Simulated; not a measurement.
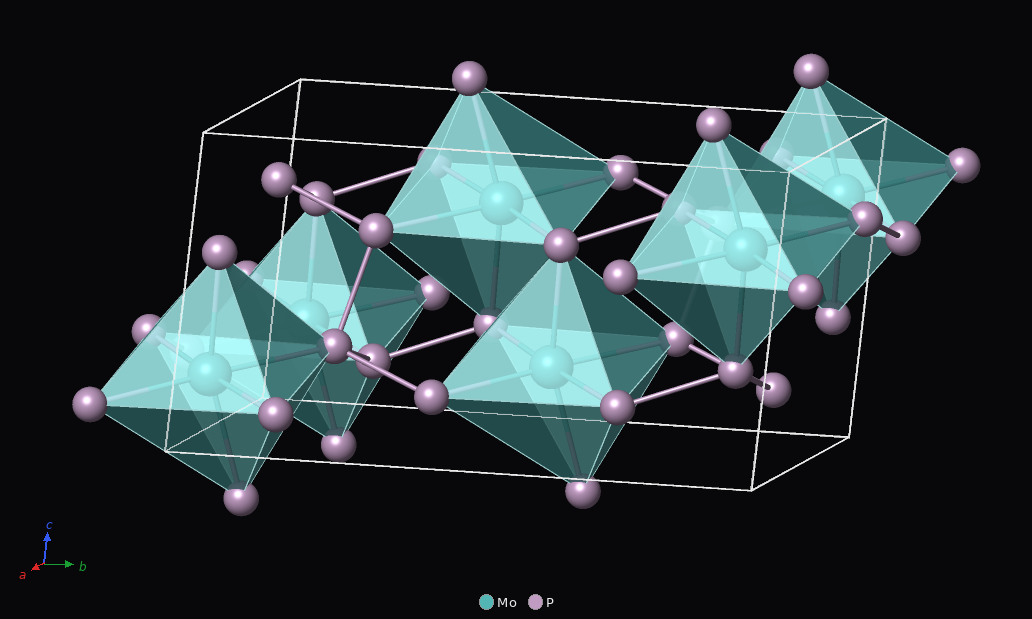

Polyhedral model, viewed slightly off an axis. Atoms at the boundary of the conventional unit cell (the box) are drawn once for each face, edge or corner they touch. Some atoms of the next cells are drawn as well.

MoP$_{4}$, space group C2/c (No. 15), a = 5.342 Å, b = 11.213 Å, c = 5.860 Å, α = 90.00°, β = 110.69°, γ = 90.00°. The structure comes from a structure as deposited in the Crystallography Open Database. Earlier steps of the study may have refined or changed the cell and positions. The program was used for an electronic-structure calculation on it.

This one geometry was computed with an electronic-structure code (DFT, plane waves, PAW) at three levels of theory: PBE, r2SCAN and LDA.

### Which level gives the highest pressure at this volume, and what does that say about its equilibrium volume?

Highest: PBE (0.0 GPa), which points to the largest equilibrium volume. Lowest, with the smallest volume: LDA (-6.4 GPa). Levels within 0.5 GPa of each other can't be told apart.

### How does the band gap change with the level of theory?

All levels give a metal.

### Collect the results in a table.

| level | cutoff (eV) | k-mesh of the run's cell | gap (eV) | pressure (GPa) |
| --- | --- | --- | --- | --- |
| PBE | 420 | 8×8×8 | metal | 0.0 |
| r2SCAN | 500 | 8×8×8 | metal | -1.5 |
| LDA | 420 | 8×8×8 | metal | -6.4 |

Gaps are taken on the k-mesh, the band path or extra points of each run.

Wall times with 10 atoms in the input: LDA single point, 3.7 min; PBE single point, 3.8 min; r2SCAN single point, 6.2 min. They ran on 2 threads of Arm Neoverse V2. Launch command: `dft run input.yaml --threads 2 --pin off --max-ram 5120MiB --backend cpu --events-out ev --progress --plain --runs-dir out`. This isn't a like-for-like benchmark. The hosts were shared, so the times are rough. The program was a development build.
